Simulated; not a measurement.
**Mg5Pd2: band-structure calculation (part 1 of 2)**

The run: band-structure calculation of Mg5Pd2 (P6₃/mmc, 28 atoms in the cell). Method and program: DFT LDA, scalar-relativistic, plane waves, PAW, no spin polarisation.

The structure derives from an entry of the Crystallography Open Database.

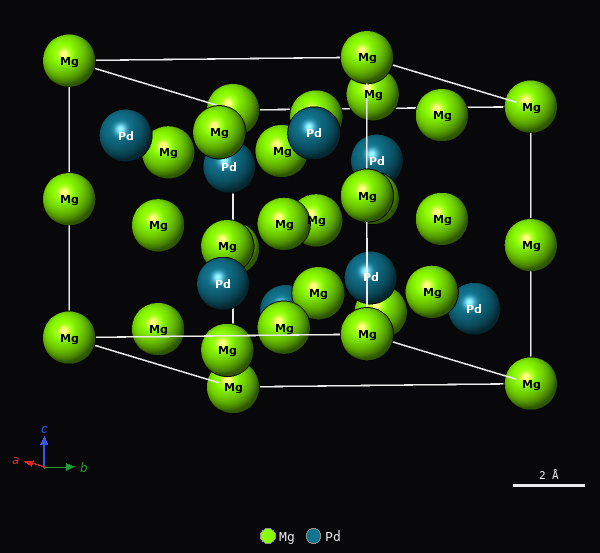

Fig. 1: The structure (spheres-only view of the cell of the calculation, seen at an oblique angle). An atom can appear more than once, as a periodic image.

### Summary

```json
{"quantity": "outcome", "value": "converged"}
{"quantity": "space group (tolerance 0.01 Å)", "value": "P6₃/mmc (194)"}
{"quantity": "electrons treated", "value": "344"}
{"quantity": "free energy", "value": "−92802.3651 eV"}
{"quantity": "Fermi energy", "value": "9.754 eV"}
{"quantity": "gap on the k-point mesh", "value": "none (metallic)"}
{"quantity": "pressure", "value": "0.01 GPa"}
{"quantity": "largest force (length of the vector)", "value": "0.003 eV/Å"}
{"quantity": "hardware", "value": "8 threads of Intel Xeon (Sapphire Rapids), 192 GiB of memory available, shared host"}
{"quantity": "wall time", "value": "2.2 min (CPU time 17 min)"}
{"quantity": "peak memory", "value": "8.4 GiB"}
```

### Input file
```yaml
crystal:
  lattice:
    - [8.4978277636, 0.0, 0.0]
    - [-4.2489138818, 7.3593347202, 0.0]
    - [0.0, 0.0, 8.0494032364]
  atoms:
    - { symbol: Mg, position: [0.4602393791, 0.9204787582, 0.25] }
    - { symbol: Mg, position: [0.5397606209, 0.4602393791, 0.75] }
    - { symbol: Mg, position: [0.0795212418, 0.5397606209, 0.25] }
    - { symbol: Mg, position: [0.5397606209, 0.0795212418, 0.75] }
    - { symbol: Mg, position: [0.4602393791, 0.5397606209, 0.25] }
    - { symbol: Mg, position: [0.9204787582, 0.4602393791, 0.75] }
    - { symbol: Mg, position: [0.1926888715, 0.3853777431, 0.9373625391] }
    - { symbol: Mg, position: [0.8073111285, 0.1926888715, 0.4373625391] }
    - { symbol: Mg, position: [0.6146222569, 0.8073111285, 0.9373625391] }
    - { symbol: Mg, position: [0.8073111285, 0.6146222569, 0.4373625391] }
    - { symbol: Mg, position: [0.1926888715, 0.8073111285, 0.9373625391] }
    - { symbol: Mg, position: [0.3853777431, 0.1926888715, 0.4373625391] }
    - { symbol: Mg, position: [0.6146222569, 0.8073111285, 0.5626374609] }
    - { symbol: Mg, position: [0.8073111285, 0.1926888715, 0.0626374609] }
    - { symbol: Mg, position: [0.1926888715, 0.3853777431, 0.5626374609] }
    - { symbol: Mg, position: [0.3853777431, 0.1926888715, 0.0626374609] }
    - { symbol: Mg, position: [0.1926888715, 0.8073111285, 0.5626374609] }
    - { symbol: Mg, position: [0.8073111285, 0.6146222569, 0.0626374609] }
    - { symbol: Mg, position: [0.0, 0.0, 0.0] }
    - { symbol: Mg, position: [0.0, 0.0, 0.5] }
    - { symbol: Pd, position: [0.1223812128, 0.2447624256, 0.25] }
    - { symbol: Pd, position: [0.8776187872, 0.1223812128, 0.75] }
    - { symbol: Pd, position: [0.7552375744, 0.8776187872, 0.25] }
    - { symbol: Pd, position: [0.8776187872, 0.7552375744, 0.75] }
    - { symbol: Pd, position: [0.1223812128, 0.8776187872, 0.25] }
    - { symbol: Pd, position: [0.2447624256, 0.1223812128, 0.75] }
    - { symbol: Pd, position: [0.3333333333, 0.6666666667, 0.75] }
    - { symbol: Pd, position: [0.6666666667, 0.3333333333, 0.25] }
basis:
  ecutwfc: 420
kpoints:
  mp_grid: { grid: [6, 6, 6] }
  band_path:
    path:
      - [[0.0, 0.0, 0.0], [0.5, 0.0, 0.0], [0.33333333, 0.33333333, 0.0], [0.0, 0.0, 0.0], [0.0, 0.0, 0.5], [0.5, 0.0, 0.5], [0.33333333, 0.33333333, 0.5], [0.0, 0.0, 0.5]]
      - [[0.5, 0.0, 0.5], [0.5, 0.0, 0.0]]
      - [[0.33333333, 0.33333333, 0.5], [0.33333333, 0.33333333, 0.0]]
    npoints: 10
hamiltonian:
  xc: lda
scf:
  occupations: { method: gaussian, width: 0.1 }
  n_extra_bands: 70
output:
  forces: true
  stress: true
  eigenvalues: true
  populations: true
  dos: { projected: true, de: 0.02, nscf_kmesh: { grid: [9, 9, 9] } }
  bader: false
  write_density: true
  write_potential: true
  elf: true
  volumetric_format: npy
```

Launched with:
```bash
dft run input.yaml --threads 8 --pin off --max-ram 22528MiB --backend cpu --events-out ev --progress --plain --runs-dir out
```

### What the program printed
```
scf.n_extra_bands = 70 over 172 filled bands (N_el = 344.0): the run solves 242 bands
Engine: dft, x86_64-unknown-linux-gnu
Pseudopotentials: kind: paw
Pseudopotential: Mg, paw, valence charge 10, recommended cutoff 420 eV (normal), Mg.paw
Pseudopotential: Pd, paw, valence charge 18, recommended cutoff 420 eV (normal), Pd.paw
Functional definition: SPW92
  exchange = slater_x
  correlation = pw_c
Crystal: 28 atoms, lattice volume = 503.396 Å³
Basis set: ecut = 420 eV, 9861 PW (Γ)
Bands: 242, of which v1, the nominal top of the filled ones, is band 172 counted from 1 (171 counted from 0)
Symmetry: 24 space group operations
Space group: P63/mmc (ITA 194), of the structure as read, at distance tolerance 8.0e-5 Å
k-points: 28 of 216
Non-local potential: Mg, projectors of the file, l = 0: 3, l = 1: 2, l = 2: 1
Non-local potential: Pd, projectors of the file, l = 0: 2, l = 1: 2, l = 2: 2, l = 3: 1
PAW form: soft (Blöchl's): semilocal exchange-correlation on the pseudo side does not see the compensation charge
PAW frozen core: Mg, regenerated for the run's functional, and the local potential with it (the file was generated under x = pbe(κ = 0.804, μ = 0.2195149727645171), c = pbe(β = 0.06672455060314922))
PAW frozen core: Pd, regenerated for the run's functional, and the local potential with it (the file was generated under x = pbe(κ = 0.804, μ = 0.2195149727645171), c = pbe(β = 0.06672455060314922))
PAW one-centre angular grid: Mg, 110 points (default); XC on 64 Gauss nodes
PAW one-centre angular grid: Pd, 590 points (default); XC on 64 Gauss nodes
Initial density: superposition of atomic densities (neutral atoms: chi_scale 0, normalization atom), corrected by the library's trained network
Initial wavefunctions: pseudopotential atomic-orbital guess
Functional: x = slater, c = lda
SCF iter   1: F=—  HF=-92802.510440 eV  |F-HF|=—  |Δ(HF+E_count)|=         —  Δρ=8.56e-3  dr2=3.64e-1  ethr=1.77e-3  ⟨swp⟩=5.3  Hψ=25048  notcnv=0  defer=1107
preconditioner: auto → Kerker (q_TF=auto, 2.561 Å⁻¹)  [metal: Δε(μ)=0.015 eV  Ē_g=9.409 eV  σ=0.100 eV  W_gap=0.09  n_scr=144 (ndim 8)  ℏωp=18.1 eV  f_vac=0.000  D(μ)=9.64/eV (n_scr^D=58)]
SCF iter   2: F=—  HF=-92802.393060 eV  |F-HF|=—  |Δ(HF+E_count)|=   1.17e-1  Δρ=3.47e-3  dr2=1.26e-1  ethr=1.06e-4  ⟨swp⟩=2.2  Hψ=12309  notcnv=0  defer=1296
SCF iter   3: F=—  HF=-92802.371346 eV  |F-HF|=—  |Δ(HF+E_count)|=   2.17e-2  Δρ=1.05e-3  dr2=3.50e-2  ethr=3.65e-5  ⟨swp⟩=2.5  Hψ=8083  notcnv=0  defer=1296
SCF iter   4: F=—  HF=-92802.365502 eV  |F-HF|=—  |Δ(HF+E_count)|=   5.84e-3  Δρ=2.89e-4  dr2=1.06e-3  ethr=1.02e-5  ⟨swp⟩=2.0  Hψ=6664  notcnv=0  defer=1296
SCF iter   5: F=—  HF=-92802.365362 eV  |F-HF|=—  |Δ(HF+E_count)|=   1.40e-4  Δρ=8.86e-5  dr2=3.39e-5  ethr=3.07e-7  ⟨swp⟩=2.0  Hψ=6700  notcnv=0  defer=1296
SCF iter   6: F=—  HF=-92802.365072 eV  |F-HF|=—  |Δ(HF+E_count)|=   2.90e-4  Δρ=2.70e-5  dr2=6.74e-6  ethr=9.86e-9  ⟨swp⟩=2.0  Hψ=10472  notcnv=0  defer=1379
SCF iter   7: F=—  HF=-92802.365071 eV  |F-HF|=—  |Δ(HF+E_count)|=   1.22e-6  Δρ=8.17e-6  dr2=7.56e-7  ethr=1.96e-9  ⟨swp⟩=2.0  Hψ=6592  notcnv=0  defer=1379
SCF iter   8: F=-92802.365071 eV  HF=-92802.365071 eV  |F-HF|=1.16e-8  |Δ(HF+E_count)|=   1.79e-7  Δρ=1.59e-6  dr2=2.41e-8  ethr=2.91e-11  ⟨swp⟩=17.7  Hψ=52953  notcnv=0
SCF 1 converged in 8 iterations: F = -92802.365071 eV  dr2 = 2.41e-8
  greatest PAW one-centre occupation: 1.000 electrons in one spin orbital (limit 2), on the Mg atom at site 18 (counted from 0), in its partial waves of l = 1
NSCF: frozen V_eff on 93 k-points
NSCF: frozen V_eff on 60 k-points
SCF converged after 8 iterations
Free energy (F): -92802.365071 eV
Harris-Foulkes:  -92802.365071 eV  (|F-HF|=1.16e-8)
Internal energy: -92802.315823 eV  (E = F + TS)
E sigma→0 (E₀):  -92802.340447 eV
Entropy (-TS):   -0.049248 eV (-1.759 meV/atom)
Fermi energy:    9.754071 eV
--- Per-component energies (eV) ---
  E_band       = -8839.626960
  E_kinetic    = 5660.193568
  E_local      = -52284.047212  (includes V_loc(G=0)·N_el)
  E_nonlocal   = 3702.657137
  E_hartree    = 19881.382182
  E_xc         = -1930.486903
  E_vxc        = -2456.599810  (∫ρ·V_xc dr)
  E_paw        = -34404.544194  (= ΣΔE_a)
  E_vpaw       = -3224.599476  (= ΣTr[D̂ρ^β])
  E_aug_tail   = 0.001570  (compensation charges beyond the density's cutoff)
  E_ewald      = -33435.927427
  E_core_change = 8.455457  (= ΣΔE_core)
  E_smearing   = -0.049248  (= −TS)
  E_closure    = 0.000000  (closes the sum)
  Σ components = -92802.365071   (vs F -92802.365071, Δ=0.00e0)
--- Forces (eV/Å), atoms counted from 1 ---
  atom   1  Mg     0.00000000    -0.00190683     0.00000000
  atom   2  Mg     0.00165137    -0.00095342     0.00000000
  atom   3  Mg     0.00165137     0.00095342     0.00000000
  atom   4  Mg    -0.00000000     0.00190683     0.00000000
  atom   5  Mg    -0.00165137     0.00095342     0.00000000
  atom   6  Mg    -0.00165137    -0.00095342     0.00000000
  atom   7  Mg     0.00000000     0.00006036    -0.00132195
  atom   8  Mg    -0.00005227     0.00003018    -0.00132195
  atom   9  Mg    -0.00005227    -0.00003018    -0.00132195
  atom  10  Mg     0.00000000    -0.00006036    -0.00132195
  atom  11  Mg     0.00005227    -0.00003018    -0.00132195
  atom  12  Mg     0.00005227     0.00003018    -0.00132195
  atom  13  Mg    -0.00005227    -0.00003018     0.00132195
  atom  14  Mg    -0.00005227     0.00003018     0.00132195
  atom  15  Mg    -0.00000000     0.00006036     0.00132195
  atom  16  Mg     0.00005227     0.00003018     0.00132195
  atom  17  Mg     0.00005227    -0.00003018     0.00132195
  atom  18  Mg    -0.00000000    -0.00006036     0.00132195
  atom  19  Mg     0.00000000     0.00000000     0.00000000
  atom  20  Mg     0.00000000     0.00000000     0.00000000
  atom  21  Pd    -0.00000000    -0.00278724     0.00000000
  atom  22  Pd     0.00241382    -0.00139362     0.00000000
  atom  23  Pd     0.00241382     0.00139362     0.00000000
  atom  24  Pd     0.00000000     0.00278724     0.00000000
  atom  25  Pd    -0.00241382     0.00139362     0.00000000
  atom  26  Pd    -0.00241382    -0.00139362     0.00000000
  atom  27  Pd     0.00000000     0.00000000     0.00000000
  atom  28  Pd     0.00000000    -0.00000000     0.00000000
  max |Σ_I F_I| component: 1.39e-17 eV/Å
--- Stress (GPa, compression-positive) ---
        0.011389       0.000000       0.000000
        0.000000       0.011389       0.000000
        0.000000       0.000000      -0.002570
  P = ⅓ Tr σ = 0.0067 GPa (0.067 kbar)
--- Band table (eV; the first three rows and the last of 28) ---
  k-point 0: bands = ["-74.7215", "-74.7215", "-74.6727", "-74.6726", "-74.6703", "-74.6703", "-74.6703", "-74.6703", "-65.1758", "-65.1758", "-65.1752", "-65.1752", "-65.1752", "-65.1752", "-64.9705", "-64.9698", "-64.9698", "-64.9694", "-64.9686", "-64.9686", "-64.9686", "-64.9686", "-64.9681", "-64.9674", "-64.9674", "-64.9670", "-64.5818", "-64.5818", "-40.5434", "-40.5434", "-40.5434", "-40.5434", "-40.5165", "-40.5162", "-40.5129", "-40.5129", "-40.5123", "-40.5123", "-40.5116", "-40.5116",
      "-40.4622", "-40.4618", "-40.4453", "-40.4453", "-40.4452", "-40.4452", "-40.4269", "-40.4267", "-40.4251", "-40.4251", "-40.4251", "-40.4251", "-32.6457", "-32.6454", "-32.6452", "-32.6452", "-32.6442", "-32.6442", "-32.6168", "-32.6165", "-32.6084", "-32.6084", "-32.6084", "-32.6084", "-32.5564", "-32.5564", "-32.5561", "-32.5561", "-32.5537", "-32.5527", "-32.4296", "-32.4294", "-32.4268", "-32.4268", "-32.4249", "-32.4249", "-32.4162", "-32.4162", "-32.4152", "-32.4152",
      "-32.4078", "-32.4065", "-32.4016", "-32.4004", "-32.3986", "-32.3986", "-32.3981", "-32.3981", "-32.3980", "-32.3949", "-32.3949", "-32.3929", "-32.3926", "-32.3920", "-32.3920", "-32.3881", "-32.3881", "-32.3834", "-32.3822", "-32.3822", "-32.3762", "-32.3751", "-32.3751", "-32.3724", "-32.3724", "-32.3704", "-32.0310", "-32.0310", "-32.0308", "-32.0308", "-31.9811", "-31.9802", "2.2740", "4.2429", "4.5523", "4.5523", "4.7866", "4.8629", "5.0619", "5.1058",
      "5.1058", "5.4136", "5.6042", "5.6042", "5.6853", "5.7811", "5.7811", "5.8134", "5.8134", "6.0457", "6.0935", "6.0935", "6.1727", "6.3102", "6.3102", "6.3169", "6.3895", "6.3895", "6.4234", "6.4234", "6.4808", "6.4808", "6.6037", "6.7102", "6.7102", "6.8343", "6.8869", "6.8869", "6.9011", "6.9011", "6.9020", "6.9734", "6.9734", "7.0001", "7.1045", "7.1214", "7.1214", "7.1269", "7.1740", "7.1740",
      "7.2454", "7.7158", "7.7158", "7.7318", "7.8729", "7.8729", "7.9768", "8.4518", "8.4518", "8.5078", "8.8637", "9.1479", "9.1479", "10.6902", "11.0009", "11.0009", "11.2140", "11.9237", "11.9987", "11.9987", "12.7933", "12.7933", "12.7981", "13.0598", "13.0598", "13.3112", "13.3340", "13.6898", "13.8809", "13.8809", "13.9675", "13.9675", "14.0283", "14.1187", "14.1187", "14.5262", "14.7188", "14.7188", "14.7939", "14.7939",
      "14.8322", "15.1100", "15.2869", "15.2869", "15.3184", "15.3184", "15.5616", "15.5616", "15.6880", "15.7581", "15.7581", "15.8959", "15.8959", "16.1733", "16.2722", "16.2722", "16.3805", "16.8963", "17.1282", "17.1282", "17.4658", "17.6683", "17.8053", "18.3347", "19.4044", "20.0363", "20.1087", "20.1087", "20.1205", "20.1205", "20.2785", "20.2785", "20.2996", "20.2996", "20.5979", "20.7642", "21.0794", "21.0794", "21.1010", "21.1088",
      "21.1088", "21.4850"]
```
